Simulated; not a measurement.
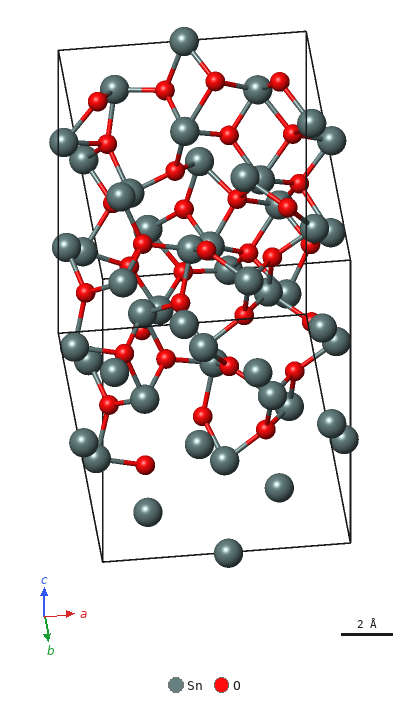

**Figure 1.** The structure (ball-and-stick view of the cell of the calculation, seen at an oblique angle). An atom can appear more than once, as a periodic image.

Single-point calculation of Sn31O32 (part 1 of 2)

- system: Sn31O32 (defect cell, 63 atoms in the cell)
- method: DFT PBE, scalar-relativistic, plane waves, PAW, spin-polarised

The structure derives from an entry of the Crystallography Open Database.

What the program printed
```
Engine: dft, aarch64-unknown-linux-gnu
Pseudopotentials: kind: paw
Pseudopotential: Sn, paw, valence charge 14, recommended cutoff 420 eV (normal), Sn.paw
Pseudopotential: O, paw, valence charge 6, recommended cutoff 420 eV (normal), O.paw
Functional definition: PBE
  parameter kappa = 0.804
  parameter beta = 0.06672455060314922
  exchange = pbe_x(kappa = kappa, mu = beta*pi^2/3)
  correlation = pbe_c(beta = beta)
Crystal: 63 atoms, lattice volume = 1272.128 Å³
Basis set: ecut = 420 eV, 24819 PW (Γ), exchange–correlation on 144×160×180 points (8 copies of the dense FFT grid, shifted against one another)
Bands: 377, of which v1, the nominal top of the filled ones, is band 313 counted from 1 (312 counted from 0)
Symmetry: 1 space group operations
Space group: P1 (ITA 1), of the structure as read, at distance tolerance 1.1e-4 Å
Magnetic group: BNS 1.1 (UNI 1), of the structure as read, at distance tolerance 1.1e-4 Å
k-points: 1
Non-local potential: Sn, projectors of the file, l = 0: 2, l = 1: 2, l = 2: 2, l = 3: 2
Non-local potential: O, projectors of the file, l = 0: 2, l = 1: 2, l = 2: 1
PAW form: soft (Blöchl's): semilocal exchange-correlation on the pseudo side does not see the compensation charge
PAW one-centre angular grid: Sn, 590 points (default); XC on 64 Gauss nodes
PAW one-centre angular grid: O, 110 points (default); XC on 64 Gauss nodes
Initial density: superposition of atomic densities (chi_scale 0.1, normalization cell, long waves kept (reshape's long-wave potential 0.34 eV rms))
Starting moments: Σ|m| = 0.8 μB on 4 of 63 sites
Initial wavefunctions: pseudopotential atomic-orbital guess
Functional: x = pbe(κ = 0.804, μ = 0.2195149727645171), c = pbe(β = 0.06672455060314922)
SCF iter   1: F=—  HF=-204913.522123 eV  |F-HF|=—  |Δ(HF+E_count)|=         —  Δρ=2.32e-2 (↑2.32e-2 ↓2.30e-2)  dr2=3.21e1  dr2_m=8.60e-2  M=0.000 μB ∫|m|=0.291 μB  β_m=0.30  ethr=3.10e-3  ⟨swp⟩=6.0  Hψ=2824  notcnv=0
preconditioner: auto → Resta (q_TF=auto, 2.424 Å⁻¹)  ε∞=3.1  [insulator: Δε(μ)=0.503 eV  Ē_g=18.063 eV  σ=0.050 eV  W_gap=1.00  n_scr=306 (ndim 8)  ℏωp=26.0 eV  f_vac=0.027  D(μ)=0.00/eV (n_scr^D=0)  ε∞_Penn≈3.1]
spin=Collinear: Resta preconditioning applied to the charge; magnetization (m = ρ↑ − ρ↓) channel mixes plain (no charge-response kernel on spin).
SCF iter   2: F=—  HF=-204907.977781 eV  |F-HF|=—  |Δ(HF+E_count)|=    5.54e0  Δρ=1.51e-2 (↑1.51e-2 ↓1.51e-2)  dr2=1.32e1  dr2_m=5.05e-2  M=0.000 μB ∫|m|=0.230 μB  β_m=0.30  ethr=3.10e-3  ⟨swp⟩=2.0  Hψ=882  notcnv=0  defer=114
SCF iter   3: F=—  HF=-204904.965644 eV  |F-HF|=—  |Δ(HF+E_count)|=    3.01e0  Δρ=5.21e-3 (↑5.07e-3 ↓5.21e-3)  dr2=1.15e0  dr2_m=2.99e-2  M=0.000 μB ∫|m|=0.180 μB  β_m=0.30  ethr=2.11e-3  ⟨swp⟩=5.0  Hψ=2548  notcnv=0  defer=114
SCF iter   4: F=—  HF=-204904.893737 eV  |F-HF|=—  |Δ(HF+E_count)|=   7.19e-2  Δρ=2.92e-3 (↑2.92e-3 ↓2.87e-3)  dr2=2.85e-1  dr2_m=1.75e-2  M=0.000 μB ∫|m|=0.145 μB  β_m=0.30  ethr=1.83e-4  ⟨swp⟩=4.0  Hψ=894  notcnv=0  defer=110
SCF iter   5: F=—  HF=-204904.939591 eV  |F-HF|=—  |Δ(HF+E_count)|=   4.59e-2  Δρ=1.44e-3 (↑1.44e-3 ↓1.26e-3)  dr2=3.61e-2  dr2_m=1.05e-2  M=0.000 μB ∫|m|=0.116 μB  β_m=0.30  ethr=4.55e-5  ⟨swp⟩=2.0  Hψ=1164  notcnv=0  defer=110
SCF iter   6: F=—  HF=-204904.954702 eV  |F-HF|=—  |Δ(HF+E_count)|=   1.51e-2  Δρ=8.80e-4 (↑8.23e-4 ↓8.80e-4)  dr2=7.34e-3  dr2_m=6.27e-3  M=0.000 μB ∫|m|=0.093 μB  β_m=0.30  ethr=5.76e-6  ⟨swp⟩=2.0  Hψ=1197  notcnv=0  defer=110
SCF iter   7: F=—  HF=-204904.959922 eV  |F-HF|=—  |Δ(HF+E_count)|=   5.22e-3  Δρ=6.10e-4 (↑6.10e-4 ↓6.09e-4)  dr2=1.73e-3  dr2_m=3.77e-3  M=0.000 μB ∫|m|=0.076 μB  β_m=0.30  ethr=1.17e-6  ⟨swp⟩=2.0  Hψ=1160  notcnv=0  defer=110
Mixer restart at iter 7: flushing history
spin-set hold released at iteration 7 (site moments contracting): the magnetisation degrees of freedom join the quasi-Newton model from the next iteration; the mixer history was flushed
SCF iter   8: F=—  HF=-204904.961506 eV  |F-HF|=—  |Δ(HF+E_count)|=   1.58e-3  Δρ=4.75e-4 (↑4.68e-4 ↓4.75e-4)  dr2=1.04e-3  dr2_m=2.28e-3  M=0.000 μB ∫|m|=0.061 μB  β_m=0.65  ethr=2.76e-7  ⟨swp⟩=2.0  Hψ=852  notcnv=0  defer=110
SCF iter   9: F=—  HF=-204904.964635 eV  |F-HF|=—  |Δ(HF+E_count)|=   3.13e-3  Δρ=1.42e-4 (↑1.42e-4 ↓1.24e-4)  dr2=8.87e-4  dr2_m=4.02e-5  M=0.000 μB ∫|m|=0.013 μB  β_m=0.56  ethr=1.66e-7  ⟨swp⟩=2.0  Hψ=1246  notcnv=0  defer=110
SCF iter  10: F=—  HF=-204904.964625 eV  |F-HF|=—  |Δ(HF+E_count)|=   9.21e-6  Δρ=4.21e-5 (↑3.52e-5 ↓4.21e-5)  dr2=8.06e-5  dr2_m=5.84e-6  M=0.000 μB ∫|m|=0.007 μB  β_m=0.61  ethr=1.42e-7  ⟨swp⟩=2.0  Hψ=944  notcnv=0  defer=110
SCF iter  11: F=—  HF=-204904.964849 eV  |F-HF|=—  |Δ(HF+E_count)|=   2.24e-4  Δρ=2.62e-5 (↑2.62e-5 ↓2.06e-5)  dr2=3.56e-5  dr2_m=9.86e-7  M=0.000 μB ∫|m|=0.003 μB  β_m=0.59  ethr=1.29e-8  ⟨swp⟩=2.0  Hψ=1054  notcnv=0  defer=110
SCF iter  12: F=—  HF=-204904.964861 eV  |F-HF|=—  |Δ(HF+E_count)|=   1.16e-5  Δρ=7.87e-6 (↑7.52e-6 ↓7.87e-6)  dr2=3.87e-6  dr2_m=1.67e-7  M=0.000 μB ∫|m|=0.001 μB  β_m=0.68  ethr=5.68e-9  ⟨swp⟩=2.0  Hψ=944  notcnv=0  defer=110
SCF iter  13: F=—  HF=-204904.964867 eV  |F-HF|=—  |Δ(HF+E_count)|=   6.30e-6  Δρ=6.42e-6 (↑5.21e-6 ↓6.42e-6)  dr2=1.89e-6  dr2_m=2.62e-8  M=0.000 μB ∫|m|=0.000 μB  β_m=0.60  ethr=6.18e-10  ⟨swp⟩=2.0  Hψ=931  notcnv=0  defer=110
SCF iter  14: F=—  HF=-204904.964867 eV  |F-HF|=—  |Δ(HF+E_count)|=   4.71e-7  Δρ=2.09e-6 (↑2.09e-6 ↓1.87e-6)  dr2=2.03e-7  dr2_m=2.22e-8  M=0.000 μB ∫|m|=0.000 μB  β_m=0.74  ethr=3.02e-10  ⟨swp⟩=2.0  Hψ=920  notcnv=0  defer=110
SCF iter  15: F=—  HF=-204904.964868 eV  |F-HF|=—  |Δ(HF+E_count)|=   3.70e-7  Δρ=2.06e-6 (↑2.06e-6 ↓1.88e-6)  dr2=2.60e-7  dr2_m=2.90e-9  M=0.000 μB ∫|m|=0.000 μB  β_m=0.59  ethr=1.60e-11  ⟨swp⟩=12.0  Hψ=3597  notcnv=0
SCF iter  16: F=-204904.964868 eV  HF=-204904.964868 eV  |F-HF|=1.18e-8  |Δ(HF+E_count)|=   1.05e-8  Δρ=4.10e-7 (↑4.10e-7 ↓3.84e-7)  dr2=8.18e-9  dr2_m=5.23e-10  M=0.000 μB ∫|m|=0.000 μB  ethr=1.60e-11  ⟨swp⟩=2.0  Hψ=1819  notcnv=0
SCF 1 converged in 16 iterations: F = -204904.964868 eV  dr2 = 8.18e-9
  greatest PAW one-centre occupation: 0.994 electrons in one spin orbital (limit 2), on the Sn atom at site 2 (counted from 0), in its partial waves of l = 2
```

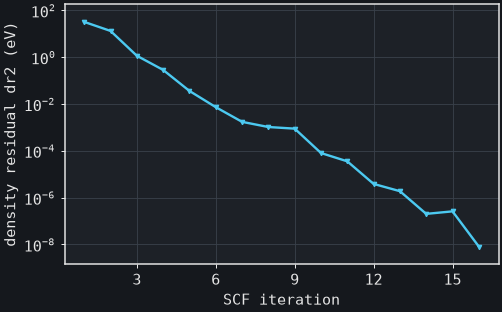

**Figure 2.** Convergence of the self-consistent field: density residual dr2 against the SCF iteration. The residual falls almost steadily, with no more than small rises.

```
WARN: the starting moments were not kept: the SCF closed with an absolute magnetisation of 6.0e-5 μB, where they sum to 0.8 μB in size (4 sites). That is at most 0.1 of that sum. Measured as dr2_m measures the in/out step, that magnetisation stands 1.8e-10 eV from none, at or under the dr2_threshold of 1.0e-7 eV: it is no larger than a step whose dr2_m would equal this threshold. The system may hold no moment; this SCF shows only that its start led to no more than that. To try another start: raise the starting moments (crystal.atoms[].spin, magnetization.per_species, magnetization.initial_magnetization, or on a non-collinear deck that types none of these the spinor_matrix: blocks that start its atoms; where the total moment is fixed, keep their sum and leave initial_magnetization as it is; typed ones take the place of any that the run laid by itself, positive ones on a crystal's lanthanoids without a Hubbard term where scf.initial_density.shell_occupations: [] is typed) or, if the notice of its spin-set hold's release reads "site moments contracting" or "site moments show no strong build", lengthen the hold (scf.mixing.spin_hold: { on: { confirm: 4 } }). Each may lead to a state that holds a moment. A second SCF, from the converged charge density, with the starting moments and any scf.initial_density.shell_occupations laid on it anew, would have followed, and was not run: the deck does not ask for one (magnetization.retry_lost_moments is false, the default). To let it run, set magnetization.retry_lost_moments: true and run the deck again, where that key's refused combinations let it; where memory then withholds it, that run's warning says so.
SCF converged after 16 iterations
Magnetization: 0.0000 μB (313.0000 up, 313.0000 down)
Absolute magnetization: 0.0001 μB (∫|ρ↑−ρ↓|, with the PAW one-centre terms)
Spin contamination: 0.0000 ħ² per cell (⟨S²⟩ above its minimum at these occupations)
Per-site moments (μB) at R_I (Å): [(1.1350584594256126e-7, 0.8846930244512196), (-4.8713685389945604e-8, 0.8649748471945788), (-6.483371871837386e-8, 0.8735858425822906), (7.250003928301998e-8, 0.8560419386231354), (1.6661190682800075e-8, 0.8713874322937092), (-1.7186417273905623e-8, 0.8455250034962827), (-2.3405202281881965e-10, 0.8549336921023972), (8.277531561224067e-8, 0.8504896029427955), (-3.3122555723512644e-9, 0.8539557008575098), (1.8904576271735303e-8, 0.8766432751862804), (-2.5192375949030384e-8, 0.8826318931592703), (-4.0936983181534714e-8, 0.8631523963883918), (5.681960622793156e-8, 0.8626440680871796), (1.9679251830504755e-8, 0.8739896512850824), (5.981463648337564e-8, 0.8724271137462083), (6.290443028110566e-9, 0.8747784558729615), (8.251607855065017e-9, 0.8667622907817712), (-2.823469548483658e-9, 0.8560448575490717), (1.120965059498101e-8, 0.858977839042474), (5.969904451626047e-8, 0.8801857098599725), (1.083370247813109e-8, 0.8800481761425057), (3.1171291981631146e-8, 0.8588139154310994), (4.55379855793209e-9, 0.8597846989176957), (6.166194113728331e-8, 0.8977738894615922), (-1.8485441094780724e-7, 0.9030177698182262), (3.761868151470865e-9, 0.8742307038916491), (3.1100583323540974e-8, 0.8679354620810924), (-4.8642448804339764e-8, 0.8513737109918983), (1.0066916718551605e-7, 0.8431418335020151), (2.538022361531111e-9, 0.8721641971224581), (4.6324153872968094e-8, 0.8786311382750694), (8.787960905231781e-8, 0.858977839042474), (1.2957118612404845e-7, 0.8560448575490717), (-7.406902087029053e-8, 0.8626440680871796), (5.226787017047083e-8, 0.8631523963883918), (-1.3020969782719845e-8, 0.8801857098599725), (3.7202086769349614e-7, 0.8800481761425057), (5.308324206802605e-8, 0.8826318931592703), (2.437389093324646e-7, 0.8766432751862804), (6.98490431352365e-7, 0.8907674473462442), (-4.930754385103204e-6, 0.8649748471945788), (-1.4610298861765301e-7, 0.8796640584741966), (3.61222625146754e-7, 0.9027542732970386), (6.670434089948901e-8, 0.8713874322937092), (7.05331699207925e-7, 0.8431418335020151), (4.009929372388905e-7, 0.8645182238277936), (-2.6222774231530942e-6, 0.8513737109918983), (1.4502900463203228e-7, 0.8504896029427955), (1.6799940320880066e-7, 0.8539557008575098), (1.663851835650852e-7, 0.8747784558729615), (-3.444660085023955e-8, 0.8667622907817712), (1.0172249722444807e-7, 0.8724271137462083), (3.0870291764459207e-7, 0.8739896512850824), (8.892471585008404e-8, 0.8588139154310994), (3.2634664612255324e-7, 0.8597846989176957), (2.2298304513970907e-7, 0.8757543591995042), (-1.9884194773142517e-7, 0.8854066489218304), (2.4023378491306355e-7, 0.8455250034962827), (1.3202133188581885e-7, 0.8549336921023972), (-2.6925148783268578e-6, 0.8721641971224581), (7.674930693520816e-7, 0.8993557322603563), (2.5990777001595324e-7, 0.893737988523549), (-4.430306023705983e-6, 0.8735858425822906)]
Free energy (F): -204904.964868 eV
Harris-Foulkes:  -204904.964868 eV  (|F-HF|=1.18e-8)
Internal energy: -204904.964868 eV  (E = F + TS)
E sigma→0 (E₀):  -204904.964868 eV
Fermi energy:    7.207270 eV
--- Per-component energies (eV) ---
  E_band       = -4061.470911
  E_kinetic    = 11364.538701
  E_local      = -50311.727843  (includes V_loc(G=0)·N_el)
  E_nonlocal   = 545.545900
  E_hartree    = 26232.753489
  E_xc         = -14208.585497
  E_vxc        = -5970.805162  (∫ρ·V_xc dr)
  E_paw        = -133285.814596  (= ΣΔE_a)
  E_vpaw       = -12154.612016  (= ΣTr[D̂ρ^β])
  E_aug_tail   = 0.077105  (compensation charges beyond the density's cutoff)
  E_ewald      = -45241.752126
  E_smearing   = -0.000000  (= −TS)
  E_closure    = 0.000000  (closes the sum)
  Σ components = -204904.964868   (vs F -204904.964868, Δ=0.00e0)
--- Forces (eV/Å), atoms counted from 1 ---
  atom   1  Sn    -0.00298099     0.01423994    -0.00459003
  atom   2  Sn    -0.00816274     0.00878811    -0.01274652
  atom   3  Sn    -0.01632090    -0.00867832     0.00388590
  atom   4  Sn     0.00517990    -0.00576638     0.00835404
  atom   5  Sn     0.01373450    -0.01133863    -0.01145526
  atom   6  Sn     0.02255639     0.00941984     0.02306916
  atom   7  Sn     0.00402439     0.00720056    -0.00504602
  atom   8  Sn     0.00663610    -0.00266669    -0.01244766
  atom   9  Sn    -0.00379086    -0.00428402     0.00900330
  atom  10  Sn     0.00842367     0.00019997    -0.00170747
  atom  11  Sn     0.00207273     0.00326608     0.00356720
  atom  12  Sn    -0.00211095    -0.00327268     0.00326967
  atom  13  Sn     0.00802214     0.00019542    -0.00115405
  atom  14  Sn    -0.00579029    -0.00047931    -0.00796325
  atom  15  Sn    -0.00825354    -0.01212587    -0.00954421
  atom  16  Sn    -0.00584885    -0.01094335    -0.00137738
  atom  17  Sn    -0.00526863    -0.01036040    -0.00976551
  atom  18  Sn    -0.00534722     0.00283103     0.00170035
  atom  19  Sn    -0.01063106    -0.00121863     0.00371585
  atom  20  Sn     0.00160854    -0.00119287    -0.01039712
  atom  21  Sn    -0.00609492    -0.00073314    -0.00805485
  atom  22  Sn    -0.01006610     0.00484540    -0.02104166
  atom  23  Sn    -0.01101079     0.00053658    -0.01776352
  atom  24  Sn    -0.01062761     0.00197865     0.00119242
  atom  25  Sn    -0.00802067    -0.00187514    -0.00922517
  atom  26  Sn    -0.00135661    -0.00658567     0.00850231
  atom  27  Sn     0.03086757    -0.00668228     0.00918184
  atom  28  Sn     0.02918410     0.00607316     0.01637199
  atom  29  Sn    -0.00850018     0.00704953     0.01697619
  atom  30  Sn    -0.01042899     0.00762952     0.00228505
  atom  31  Sn    -0.00978881     0.01330939     0.01134269
  atom  32  O     -0.01022641     0.00349974     0.00784624
  atom  33  O      0.00011924     0.00720510     0.00531092
  atom  34  O     -0.00204725    -0.00740398     0.01250557
  atom  35  O     -0.00527188     0.00287684     0.01000805
  atom  36  O     -0.00117264    -0.00920564     0.00299685
  atom  37  O      0.00002295    -0.00340201     0.00156750
  atom  38  O     -0.00090692     0.00324253    -0.00176083
  atom  39  O     -0.00635637    -0.00398712     0.00555744
  atom  40  O     -0.00999906    -0.00821178    -0.01016866
  atom  41  O      0.00886346    -0.02202521     0.00266878
  atom  42  O     -0.01792146     0.00966783     0.00421596
  atom  43  O      0.00170935     0.01176455     0.01357164
  atom  44  O     -0.01453427     0.00369660     0.01491167
  atom  45  O      0.00635672    -0.00497192    -0.00677734
  atom  46  O      0.00521085    -0.00561540     0.00586631
  atom  47  O      0.00157197     0.01248240    -0.00592623
  atom  48  O      0.00646621    -0.00367735    -0.00352440
  atom  49  O     -0.00809678     0.00508878     0.00001724
  atom  50  O      0.00585795    -0.00762695     0.00687068
  atom  51  O      0.01541381     0.01256796    -0.00767331
  atom  52  O      0.01458884     0.00362528     0.00773523
  atom  53  O      0.01155965    -0.00186995    -0.00949928
  atom  54  O      0.00325025     0.00653377     0.01446065
  atom  55  O     -0.00074527     0.00463152     0.00547041
  atom  56  O      0.00305476    -0.01035380     0.00199159
  atom  57  O     -0.00192035    -0.02205809     0.01008232
  atom  58  O     -0.02086335     0.01707515    -0.00689490
  atom  59  O      0.00122989    -0.00627464    -0.03398191
  atom  60  O      0.01687202     0.01437653     0.01052207
  atom  61  O      0.00899834    -0.01377803    -0.02347637
  atom  62  O     -0.00889758    -0.00500266    -0.01705890
  atom  63  O      0.01590170     0.01776947     0.00442460
  max |Σ_I F_I| component: 2.34e-6 eV/Å
--- Band table (eV) ---
```

Time and hardware: the run behind this (63 atoms in its input) took 1.8 min on 8 threads of Arm Neoverse V1, with a peak memory of 2.8 GiB. Command: `dft run input.yaml --threads 8 --pin off --max-ram 16384MiB --backend cpu --events-out ev --progress --plain --runs-dir out`. The host was shared with other jobs. The program was a development build.
